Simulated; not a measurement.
## La$_{3}$Al: single-point calculation

System: La$_{3}$Al (P6₃/mmc, 8 atoms in the cell).
Method: DFT PBE, scalar-relativistic, plane waves, PAW, no spin polarisation.

The structure derives from a Materials Project entry. Figures and captions count atoms from 1; the log counts them from 0 in places.

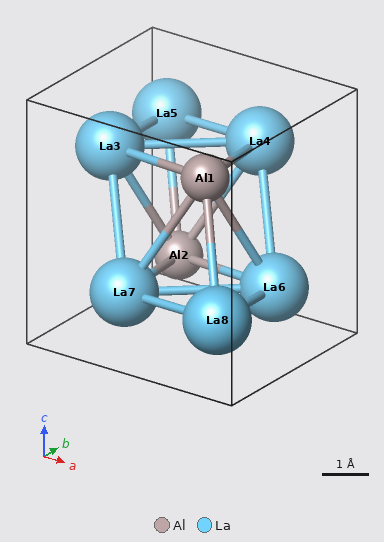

Fig. 1: The input geometry (ball-and-stick view of the cell of the calculation, seen slightly off an axis; atoms are numbered from 1 in the order of the input). An atom can appear more than once, as a periodic image. Near neighbours in the periodic cell (some may lie outside the picture): Al has 12 La at 3.34 to 3.64 Å; La has 4 Al at 3.34 to 3.64 Å and 6 La at 3.30 to 3.57 Å.

## Summary

| quantity | value |
| --- | --- |
| outcome | converged |
| space group (tolerance 0.01 Å) | P6₃/mmc (194) |
| electrons treated | 72 |
| free energy | −38577.1068 eV |
| Fermi energy | 10.678 eV |
| gap on the k-point mesh | none (metallic) |
| pressure | −0.12 GPa |
| largest force (length of the vector) | 0.077 eV/Å |
| hardware | 8 threads of Intel Xeon @ 2.50GHz (Skylake/Cascade Lake), 32 GiB of memory available, shared host |
| wall time | 2 s (CPU time 12 s) |
| peak memory | 1.1 GiB |

## Input
```yaml
crystal:
  lattice:
    - [7.27482994, 0.0, 0.0]
    - [-3.63741497, 6.30018753, 0.0]
    - [0.0, 0.0, 5.47585413]
  atoms:
    - { symbol: Al, position: [0.6666666667, 0.3333333333, 0.75] }
    - { symbol: Al, position: [0.3333333333, 0.6666666667, 0.25] }
    - { symbol: La, position: [0.182093875, 0.36418775, 0.75] }
    - { symbol: La, position: [0.63581225, 0.817906125, 0.75] }
    - { symbol: La, position: [0.182093875, 0.817906125, 0.75] }
    - { symbol: La, position: [0.817906125, 0.63581225, 0.25] }
    - { symbol: La, position: [0.36418775, 0.182093875, 0.25] }
    - { symbol: La, position: [0.817906125, 0.182093875, 0.25] }
basis:
  ecutwfc: 420
kpoints:
  mp_grid: { grid: [3, 3, 4] }
hamiltonian:
  xc: pbe
scf:
  occupations: { method: gaussian, width: 0.1 }
output:
  forces: true
  stress: true
  eigenvalues: true
```

Run as:
```bash
dft run input.yaml --threads 8 --pin off --max-ram 14336MiB --backend cpu --events-out ev --progress --plain --runs-dir out
```

## Log
```
Engine: dft, x86_64-unknown-linux-gnu
Pseudopotentials: kind: paw
Pseudopotential: Al, paw, valence charge 3, recommended cutoff 420 eV (normal), Al.paw
Pseudopotential: La, paw, valence charge 11, recommended cutoff 420 eV (normal), La.paw
Functional definition: PBE
  parameter kappa = 0.804
  parameter beta = 0.06672455060314922
  exchange = pbe_x(kappa = kappa, mu = beta*pi^2/3)
  correlation = pbe_c(beta = beta)
Crystal: 8 atoms, lattice volume = 250.974 Å³
Basis set: ecut = 420 eV, 4867 PW (Γ), exchange–correlation on 100×100×80 points (8 copies of the dense FFT grid, shifted against one another)
Bands: 44, of which v1, the nominal top of the filled ones, is band 36 counted from 1 (35 counted from 0)
Symmetry: 24 space group operations
Space group: P63/mmc (ITA 194), of the structure as read, at distance tolerance 6.3e-5 Å
k-points: 9 of 36
Non-local potential: Al, projectors of the file, l = 0: 2, l = 1: 2, l = 2: 1
Non-local potential: La, projectors of the file, l = 0: 3, l = 1: 2, l = 2: 2, l = 3: 3
PAW form: soft (Blöchl's): semilocal exchange-correlation on the pseudo side does not see the compensation charge
PAW one-centre angular grid: Al, 110 points (default); XC on 64 Gauss nodes
PAW one-centre angular grid: La, 590 points (default); XC on 64 Gauss nodes
Initial density: superposition of atomic densities (neutral atoms: chi_scale 0, normalization atom), corrected by the library's trained network
Initial wavefunctions: pseudopotential atomic-orbital guess
Functional: x = pbe(κ = 0.804, μ = 0.2195149727645171), c = pbe(β = 0.06672455060314922)
SCF iter   1: F=—  HF=-38577.113257 eV  |F-HF|=—  |Δ(HF+E_count)|=         —  Δρ=3.85e-3  dr2=3.55e-2  ethr=1.77e-3  ⟨swp⟩=6.0  Hψ=1931  notcnv=0
preconditioner: auto → Kerker (q_TF=auto, 2.216 Å⁻¹)  [metal: Δε(μ)=0.070 eV  Ē_g=11.233 eV  σ=0.100 eV  W_gap=0.38  n_scr=44 (ndim 8)  ℏωp=18.2 eV  f_vac=0.000  D(μ)=9.85/eV (n_scr^D=82)]
SCF iter   2: F=—  HF=-38577.106811 eV  |F-HF|=—  |Δ(HF+E_count)|=   6.45e-3  Δρ=2.32e-3  dr2=1.31e-2  ethr=4.93e-5  ⟨swp⟩=2.4  Hψ=763  notcnv=0  defer=10
SCF iter   3: F=—  HF=-38577.106778 eV  |F-HF|=—  |Δ(HF+E_count)|=   3.34e-5  Δρ=3.37e-4  dr2=3.85e-4  ethr=1.82e-5  ⟨swp⟩=2.3  Hψ=684  notcnv=0  defer=10
SCF iter   4: F=—  HF=-38577.106788 eV  |F-HF|=—  |Δ(HF+E_count)|=   1.04e-5  Δρ=8.34e-5  dr2=2.60e-5  ethr=5.34e-7  ⟨swp⟩=2.4  Hψ=591  notcnv=0  defer=10
SCF iter   5: F=—  HF=-38577.106750 eV  |F-HF|=—  |Δ(HF+E_count)|=   3.80e-5  Δρ=1.75e-5  dr2=8.99e-7  ethr=3.62e-8  ⟨swp⟩=2.2  Hψ=646  notcnv=0  defer=10
SCF iter   6: F=-38577.106750 eV  HF=-38577.106750 eV  |F-HF|=2.03e-9  |Δ(HF+E_count)|=   8.23e-8  Δρ=3.80e-6  dr2=4.18e-8  ethr=1.39e-10  ⟨swp⟩=13.7  Hψ=2222  notcnv=0
SCF 1 converged in 6 iterations: F = -38577.106750 eV  dr2 = 4.18e-8
  greatest PAW one-centre occupation: 0.972 electrons in one spin orbital (limit 2), on the La atom at site 7 (counted from 0), in its partial waves of l = 0
```

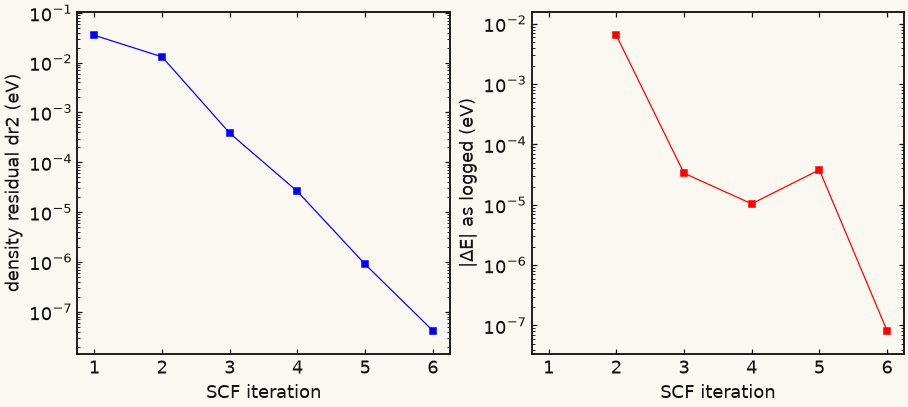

Fig. 2: Convergence of the self-consistent field: density residual dr2 and size of the energy change against the SCF iteration. The residual falls at every step.

```
SCF converged after 6 iterations
Free energy (F): -38577.106750 eV
Harris-Foulkes:  -38577.106750 eV  (|F-HF|=2.03e-9)
Internal energy: -38577.055868 eV  (E = F + TS)
E sigma→0 (E₀):  -38577.081309 eV
Entropy (-TS):   -0.050882 eV (-6.360 meV/atom)
Fermi energy:    10.677805 eV
--- Per-component energies (eV) ---
  E_band       = -251.832813
  E_kinetic    = 1203.343266
  E_local      = -2137.996152  (includes V_loc(G=0)·N_el)
  E_nonlocal   = 590.754100
  E_hartree    = 710.537152
  E_xc         = -915.521061
  E_vxc        = -943.614410  (∫ρ·V_xc dr)
  E_paw        = -33431.205567  (= ΣΔE_a)
  E_vpaw       = -385.391616  (= ΣTr[D̂ρ^β])
  E_aug_tail   = -0.000005  (compensation charges beyond the density's cutoff)
  E_ewald      = -4596.967601
  E_smearing   = -0.050882  (= −TS)
  E_closure    = 0.000000  (closes the sum)
  Σ components = -38577.106750   (vs F -38577.106750, Δ=0.00e0)
--- Forces (eV/Å), atoms counted from 1 ---
  atom   1  Al     0.00000000    -0.00000000     0.00000000
  atom   2  Al     0.00000000     0.00000000     0.00000000
  atom   3  La     0.00000000    -0.07663750     0.00000000
  atom   4  La     0.06637002     0.03831875     0.00000000
  atom   5  La    -0.06637002     0.03831875     0.00000000
  atom   6  La    -0.00000000     0.07663750     0.00000000
  atom   7  La    -0.06637002    -0.03831875     0.00000000
  atom   8  La     0.06637002    -0.03831875     0.00000000
  max |Σ_I F_I| component: 5.55e-17 eV/Å
--- Stress (GPa, compression-positive) ---
       -0.141934      -0.000000       0.000000
        0.000000      -0.141934       0.000000
        0.000000       0.000000      -0.063433
  P = ⅓ Tr σ = -0.1158 GPa (-1.158 kbar)
--- Band table (eV; the first three rows and the last of 9) ---
  k-point 0: bands = ["-22.1943", "-21.9734", "-21.9244", "-21.9244", "-21.8185", "-21.8185", "-6.8495", "-6.4810", "-6.4661", "-6.1766", "-6.1766", "-6.0511", "-6.0511", "-5.9331", "-5.9331", "-5.5649", "-5.3953", "-5.3953", "-5.3116", "-5.0929", "-5.0929", "-5.0233", "-5.0233", "-4.9813", "5.4078", "6.0313", "8.4853", "8.7348", "9.4128", "9.4128", "9.5907", "9.5907", "9.6991", "10.0250", "10.3115", "10.3115", "10.4190", "10.4190", "11.7234", "11.7368", "11.7368", "11.7652", "11.8689", "12.1223"]
  k-point 1: bands = ["-22.1625", "-22.0063", "-21.9088", "-21.9088", "-21.8339", "-21.8339", "-6.8213", "-6.6489", "-6.3497", "-6.3497", "-6.1995", "-6.1982", "-6.1982", "-5.6422", "-5.6422", "-5.4848", "-5.4778", "-5.3448", "-5.3448", "-5.0950", "-5.0950", "-5.0727", "-5.0239", "-5.0239", "5.7758", "5.9735", "8.3881", "9.1418", "9.5921", "9.5921", "9.6171", "9.8904", "9.8904", "9.9712", "9.9712", "10.1041", "10.3562", "10.3562", "11.6471", "11.6471", "11.6700", "11.8387", "12.0120", "12.0736"]
  k-point 2: bands = ["-22.0850", "-22.0850", "-21.8712", "-21.8712", "-21.8712", "-21.8712", "-6.7522", "-6.7522", "-6.3761", "-6.3761", "-6.3761", "-6.3761", "-5.8406", "-5.8406", "-5.3688", "-5.3688", "-5.3688", "-5.3688", "-5.2844", "-5.2844", "-5.0730", "-5.0730", "-5.0730", "-5.0730", "6.0620", "6.0620", "8.6249", "8.6249", "9.6757", "9.6757", "9.6757", "9.6757", "10.5273", "10.5273", "10.5273", "10.5273", "10.6115", "10.6115", "11.0052", "11.0052", "11.5949", "11.5949", "11.5949", "11.5949"]
  k-point 8: bands = ["-22.0602", "-22.0602", "-21.8976", "-21.8976", "-21.8714", "-21.8714", "-6.4836", "-6.4836", "-6.3655", "-6.3655", "-6.0932", "-6.0932", "-5.9424", "-5.9424", "-5.7793", "-5.7793", "-5.6403", "-5.6403", "-5.1832", "-5.1832", "-5.0659", "-5.0659", "-5.0600", "-5.0600", "6.4602", "6.4602", "8.8508", "8.8508", "9.5857", "9.5857", "9.8261", "9.8261", "10.0882", "10.0882", "10.7284", "10.7284", "10.8701", "10.8701", "11.0390", "11.0390", "11.4566", "11.4566", "12.0713", "12.0713"]
```

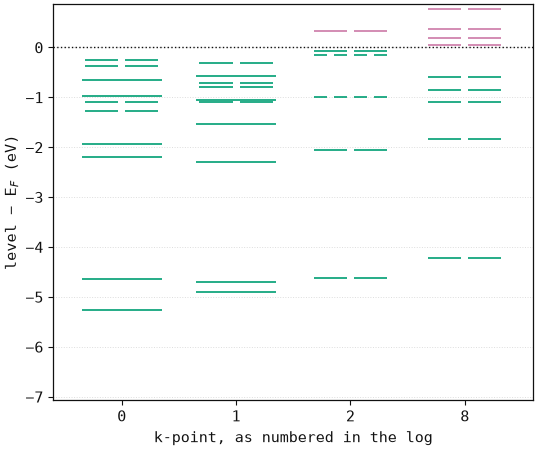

Fig. 3: Kohn–Sham levels near the Fermi level (dotted) at the few k-points that the log prints; levels within 0.02 eV of each other stand side by side. The system is metallic on the full mesh.
